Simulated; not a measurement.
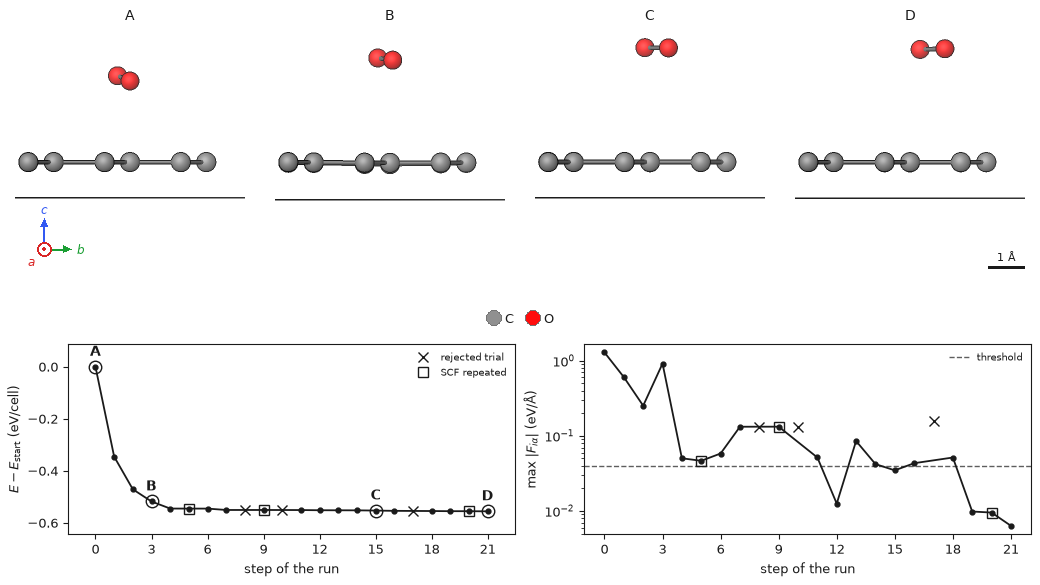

Frames of a constrained relaxation of a slab of composition C₉O (cut from the R-3m phase), marked on the history of the run. A ball-and-stick model of the cell of the calculation, outlined in the plane, without the vacuum (origin shifted), seen along the a axis.

Case: 1 O2 a cell, tilted, over a top C site. The slab is the (0 0 1) face of C with O2 on it. 1 atoms are held fixed.

Theory: DFT PBE+D3(BJ), scalar-relativistic, plane waves, PAW. (plane-wave cutoff 420 eV; k-point mesh 3 × 3 × 1; occupations gaussian; smearing width 0.05 eV; collinear spin; dipole correction; atoms relaxed in a fixed cell; force threshold 0.04 eV/Å; at most 100 steps)

What happens along the run?

The atom that moves furthest is an O atom (1.41 Å at 50° to the normal (+c side)). By element the largest moves are O 1.41 Å, C 0.01 Å. The lattice vectors keep their values. Near-neighbour distances that change, for instance: O–O 1.235 → 1.224 Å. After 15 accepted moves (21 points after the start) the energy has fallen by 0.555 eV per cell of the calculation. Largest force component: 1.3 eV/Å at the start, 0.0063 eV/Å at the end. The line search rejected the trial steps at points 8, 10, 17 of the run, counted from 0. 3 steps only repeated the SCF at the same geometry. The forces were under the threshold at step 12 (counted from 0), but the run went on from there. The run may lie on a higher electronic state than the lowest, so the end point isn't shown to be the ground-state structure. Cost: 26 min on 2 threads of Arm Neoverse V1 (shared host), peak memory 1.7 GiB. From step 0 to 3: an O atom moves most (0.59 Å), energy −0.518 eV per cell of the calculation. From step 3 to 15: an O atom moves most (0.58 Å), energy −34.8 meV per cell of the calculation. From step 15 to 21: an O atom moves most (0.52 Å), energy −3.0 meV per cell of the calculation.

| step | E − E(0), meV/atom | largest force component, eV/Å | note |
| --- | --- | --- | --- |
| 0 | 0.00 | 1.2937 |  |
| 1 | -17.26 | 0.6065 |  |
| 2 | -23.53 | 0.2524 |  |
| 3 | -25.88 | 0.9185 |  |
| 4 | -27.24 | 0.0503 |  |
| 5 | -27.24 | 0.0466 | same geometry, SCF repeated |
| 6 | -27.24 | 0.0582 |  |
| 7 | -27.51 | 0.1324 |  |
| 8 | -27.51 | 0.1316 | rejected |
| 9 | -27.51 | 0.1326 | same geometry, SCF repeated |
| 10 | -27.51 | 0.1317 | rejected |
| 11 | -27.52 | 0.0515 |  |
| 12 | -27.56 | 0.0125 |  |
| 13 | -27.57 | 0.0854 |  |
| 14 | -27.58 | 0.0421 |  |
| 15 | -27.62 | 0.0347 |  |
| 16 | -27.68 | 0.0433 |  |
| 17 | -27.66 | 0.1586 | rejected |
| 18 | -27.71 | 0.0515 |  |
| 19 | -27.74 | 0.0098 |  |
| 20 | -27.74 | 0.0095 | same geometry, SCF repeated |
| 21 | -27.77 | 0.0063 |  |

Limits of the set-up: the periodic images lie only 7.4 Å apart, so the values are limited by the cell's size.
